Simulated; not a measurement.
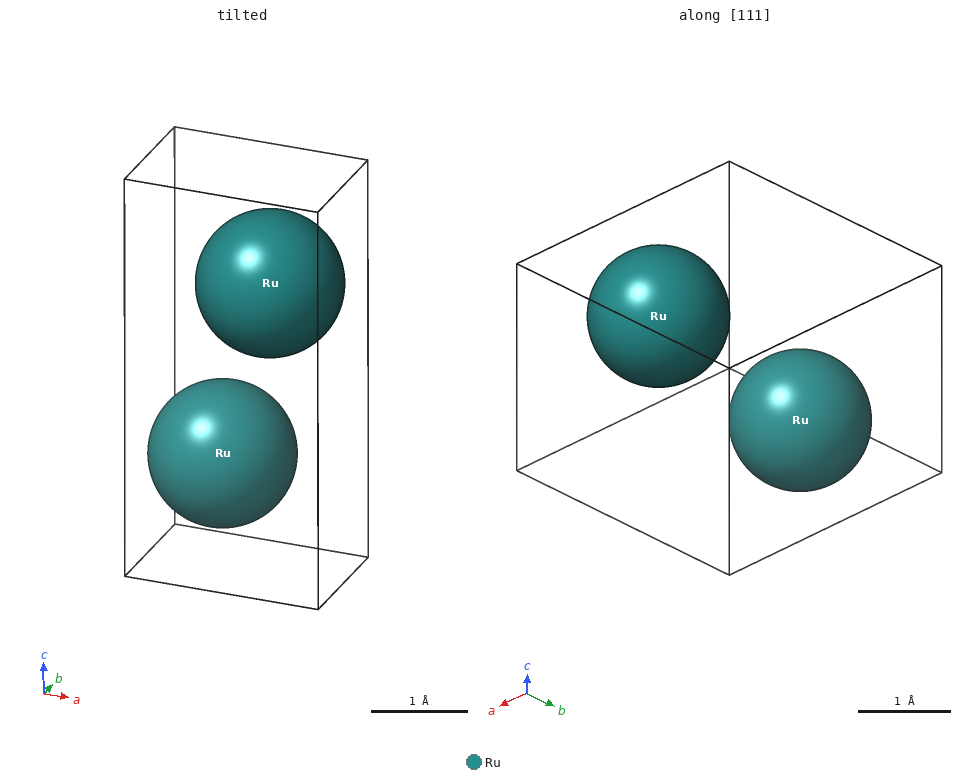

Spheres-only drawing of the structure, looking slightly off an axis and along [111]. The parallelepiped is the unit cell.

Summary of the structure:

The element is ruthenium. Strictly the space group is C2/c (No. 15, within 0.01 Å). It is a distorted form of a primitive hexagonal structure, space group P6_3/mmc (No. 194) within 0.25 Å: hexagonal close-packed (Mg type). The cell holds two atoms. Ru is linked to twelve Ru in an anticuboctahedral arrangement at about 2.6 to 2.7 Å.

Provenance: a structure listed in the Materials Project. Later steps of the study changed the cell or its atoms. The atoms were relaxed in a fixed cell with DFT PBEsol, scalar-relativistic, plane waves, PAW.

Time and hardware: a run of the PBEsol relaxation behind this needed 44 s of wall time on one thread of Intel Xeon 6975P-C (Granite Rapids). Shared host; development build.
